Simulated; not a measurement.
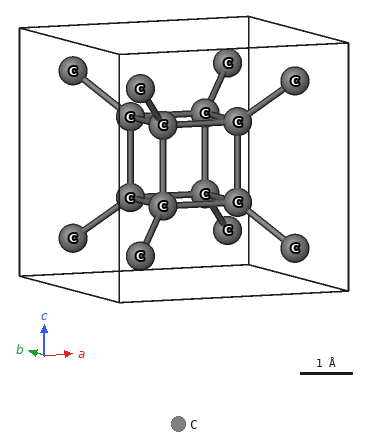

Normal modes of a crystal of C, at the zone centre. A ball-and-stick model of the conventional cell (2 times the calculation's cell), seen slightly off an axis. Lengths and directions refer to the drawn axes.

Theory: DFT LDA, scalar-relativistic, plane waves, PAW. Set-up: plane-wave cutoff 420 eV; k-point mesh 8 × 8 × 8; occupations gaussian; smearing width 0.05 eV; no spin polarisation.

Frequencies are those without the non-analytic (LO–TO) term.

> Which optical modes does it have, at what frequencies, and is it stable there?

The calculation's cell holds 8 atoms, so there are 21 optical modes, in 9 levels. The optical modes span E_u + T₁g + T₂u + 2T₂g + T₁u + E_g + A₂u + A₁g. No level is unstable.

```
level  symmetry  frequency (cm⁻¹)         activity
    1       E_u               697           silent
    2       T₁g               815           silent
    3       T₂u               941           silent
    4       T₂g               981     Raman-active
    5       T₁u              1014  infrared-active
    6       E_g              1022     Raman-active
    7       A₂u              1038           silent
    8       T₂g              1342     Raman-active
    9       A₁g              1453     Raman-active
```

The displacement patterns (one member of each degenerate set), 6 of the levels:

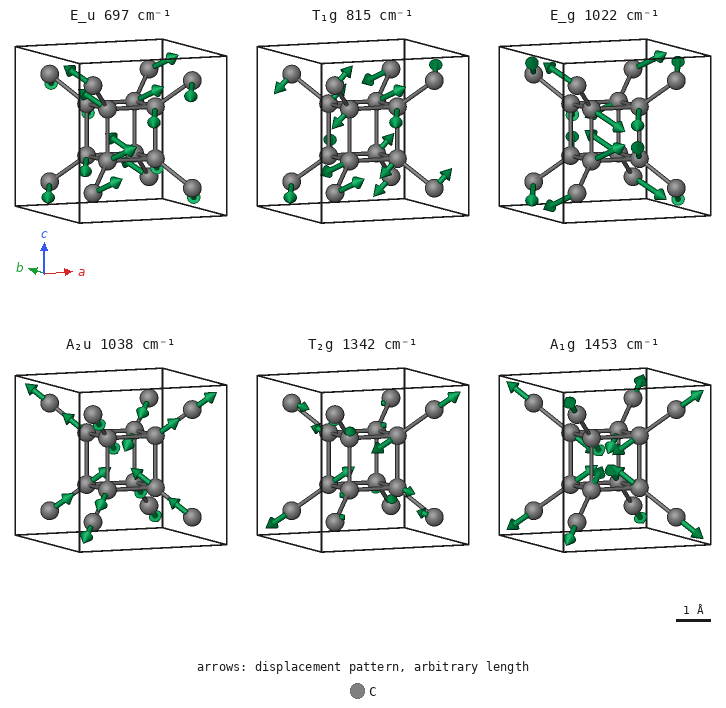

Cost: a run of the LDA phonon calculation behind this took 38 s of wall time on 2 threads of Intel Xeon at 2.5 GHz (Skylake/Cascade Lake), with a peak memory of 0.52 GiB. The command was `dft run input.yaml --threads 2 --pin off --max-ram 5120MiB --backend cpu --events-out ev --progress --plain --runs-dir out`. The host was shared, and the program was a development build.
